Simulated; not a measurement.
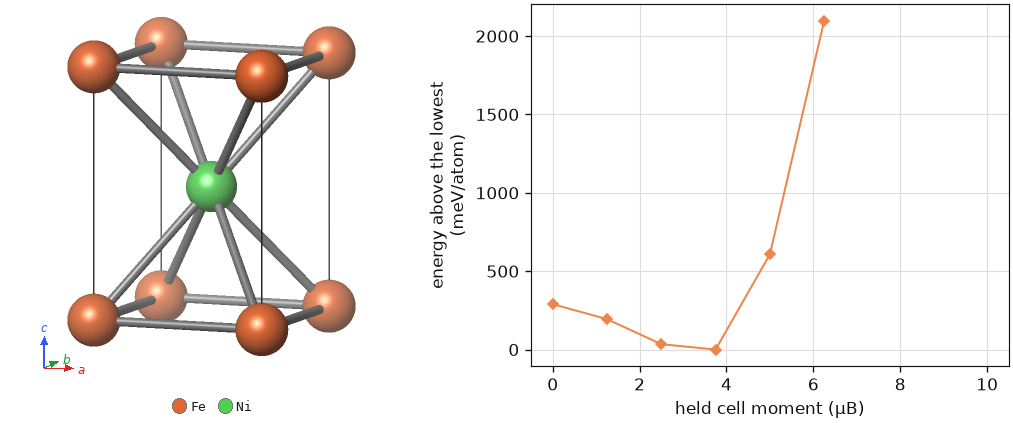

The plot gives the computed energy above the lowest against held cell moment for FeNi, space group P4/mmm (No. 123). The conventional cell is drawn beside the plot.

The given structure:
```yaml
crystal:
  lattice:
    - [2.53300, 0.00000, 0.00000]
    - [0.00000, 2.53300, 0.00000]
    - [0.00000, 0.00000, 3.58200]
  atoms:
    - { symbol: Fe, position: [0.00000, 0.00000, 0.00000] }
    - { symbol: Ni, position: [0.50000, 0.50000, 0.50000] }
```

How it was computed, with an electronic-structure code: fixed-spin-moment curve at fixed atoms: the total collinear moment of the cell is held, energies count from the lowest point of the curve; plane-wave DFT of a periodic cell. Level: PBE, collinear spin.

cell charge 0 e; exact exchange fraction 0; potentials PAW default; wave cutoff 420 eV; k mesh 16x16x12; occupation rule Gaussian; occupation width 0.1 eV.

The points at held cell moment 7.50 μB, 8.75 μB and 10.00 μB are left out of the plot. What values does the calculation give there?

```csv
held cell moment (μB),energy above the lowest (meV/atom)
7.50,4423
8.75,7488
10.00,11174
```

Note: one run started without moments.

Cost: 9 timed runs behind this (PBE single point; inputs of 2 atoms) took 9.1 to 35 s of wall time each (median 23 s), on one thread of Intel Xeon at 2.8 GHz (Skylake/Cascade Lake). Launch command: `dft run input.yaml --threads 1 --pin off --max-ram 2560MiB --backend cpu --events-out ev --progress --plain --runs-dir out`. The hosts were shared with other jobs. The program was a development build.
